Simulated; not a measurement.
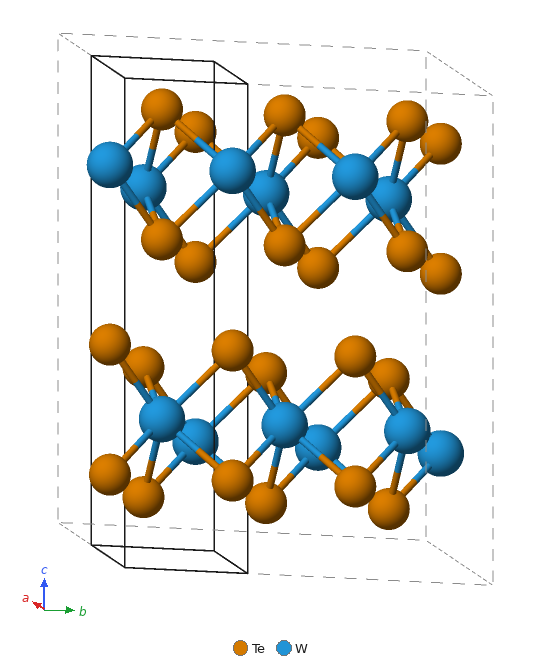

Figure: ball-and-stick view from a general direction. One conventional unit cell is drawn solid; the view covers 2×3×1 cells.

Te2W, space group P6_3/mmc (No. 194), a = 3.50 Å, b = 3.50 Å, c = 13.74 Å, α = 90.00°, β = 90.00°, γ = 120.00°.

Computational set-up: DFT PBE+D3(BJ), scalar-relativistic, plane waves, PAW, plane waves to 420 eV, k-points on a 9×9×2 grid, Gaussian smearing of 0.02 eV, no spin polarisation.

### Is it conducting or gapped at this level?

A semiconductor at this level, with a gap of 0.80 eV on the k-mesh (the true edges may lie between mesh points, so the gap can be somewhat smaller).

It derives from a structure listed in the Materials Project. Relaxation method: unnamed code, DFT PBE+D3(BJ), scalar-relativistic, plane waves, PAW.

A run of the PBE+D3(BJ) cell relaxation behind this (6 atoms in its input) needed 1.8 min of wall time on one thread of Arm Neoverse V1. The host was shared, so the time is rough. The program was a development build.
